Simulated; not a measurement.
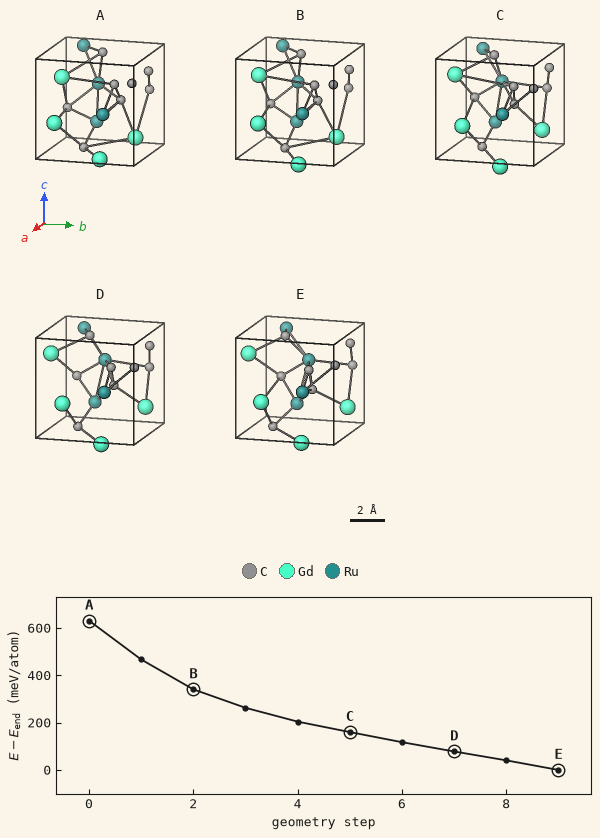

Frames of a relaxation of an amorphous cell of composition GdRuC$_{2}$ (coarse preliminary run), marked on the history of the run. A ball-and-stick model of the cell of the calculation, seen slightly off an axis.

Method: DFT PBEsol, scalar-relativistic, plane waves, PAW. Settings: plane-wave cutoff 420 eV; k-point mesh 1 × 1 × 1; occupations gaussian; smearing width 0.1 eV; collinear spin; atoms relaxed in a fixed cell; force threshold 0.3 eV/Å; at most 10 steps.

> Describe the path.

The relaxation stopped without meeting its thresholds, so the last structure isn't shown to be converged. It used up its limit of 10 steps. Over 9 geometry steps the energy falls by 631 meV per atom. Largest force component: 3.7 eV/Å at the start, 1.2 eV/Å at the end. The atom that moves furthest is a C atom (1.09 Å along [2 −3 −1]). By element the largest moves are C 1.09 Å, Gd 0.94 Å, Ru 0.84 Å. The cell stays as it was. Near-neighbour distances that change, for instance: Gd–Ru 4.894 → 3.158 Å, C–Gd 2.525 → 4.146 Å, C–Gd 3.104 → 4.549 Å, C–Gd 3.053 → 4.370 Å. New near contacts form, among them: C–Ru (2.95 → 2.09 Å). Near contacts open, among them: C–Gd (2.52 → 4.15 Å), C–Gd (2.61 → 3.85 Å). Among the angles between lasting bonds that change: Gd–C–Ru 134.0° → 77.0°, C–Ru–C 127.2° → 82.8°, Gd–C–Ru 62.8° → 104.1°. From step 0 to 2: a Gd atom moves most (0.38 Å), energy −290 meV per atom. From step 2 to 5: a Gd atom moves most (0.57 Å), energy −181 meV per atom. From step 5 to 7: a Gd atom moves most (0.37 Å), energy −82.0 meV per atom. From step 7 to 9: a Ru atom moves most (0.37 Å), energy −78.1 meV per atom.

Limits of the set-up: the periodic images lie only 6.1 Å apart, so the values are limited by the cell's size.

Timing: the PBEsol relaxation behind this (16 atoms in its input) lasted 15 s of wall time on 8 threads of Arm Neoverse V2, with a peak memory of 0.54 GiB. Launch command: `dft run input.yaml --threads 8 --pin off --max-ram 14336MiB --backend cpu --events-out ev --progress --plain --runs-dir out`. The host was shared with other jobs. The program was a development build.
